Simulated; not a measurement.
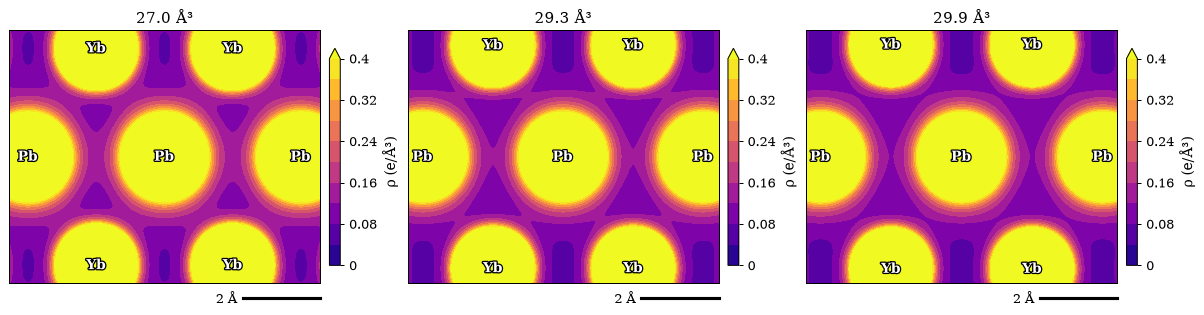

YbPb. The valence charge density (pseudo) of cells scaled evenly to different volumes (given per atom above each panel), on the (011) plane of each (indices in the axes of the cell below), at one length scale and on one colour scale.

No Hubbard U on the f states and no spin–orbit coupling; the program warned that a starting moment wasn't kept; spin-polarised, but the moments vanished.

Method: Kohn-Sham DFT of a periodic cell, PBE, built-in PAW.

The largest cell:

```xyz
2
Lattice="3.6662 0.0000 0.0000 0.0000 3.6662 0.0000 0.0000 0.0000 4.5301" Properties=species:S:1:pos:R:3 pbc="T T T"
Pb    0.0000    0.0000    0.0000
Yb    1.8331    1.8331    2.2651
```

| volume (Å³/atom) | Yb–Pb contact in the plane (Å) | ρ at its midpoint (e/Å³) | pressure (GPa) | 
| --- | --- | --- | --- |
| 27.00 | 3.307 | 0.149 | 4.2 | 
| 27.57 | 3.331 | ? | ? | 
| 29.30 | 3.399 | 0.131 | 0.3 | 
| 29.87 | 3.421 | 0.127 | −0.4 | 
| 30.44 | 3.443 | 0.123 | −1.1 | 

### What values belong in the row with question marks?

Over the known rows ln ρ falls by 1.41 per Å of Yb–Pb distance (a least-squares line), which gives 0.144 e/Å³ at 3.331 Å; the calculation gives 0.144 e/Å³. For the pressure, a straight line in volume between the neighbouring rows gives 3.2 GPa; the calculation gives 3.0.

Cost: 5 timed runs behind this (PBE single point; inputs of 2 atoms) took 6.1 to 9.2 s of wall time each (median 8.1 s), on 2 threads of Intel Xeon at 2.7 GHz. Launch command: `dft run input.yaml --threads 2 --pin off --max-ram 5120MiB --backend cpu --events-out ev --progress --plain --runs-dir out`. The hosts were shared with other jobs. The program was a development build.
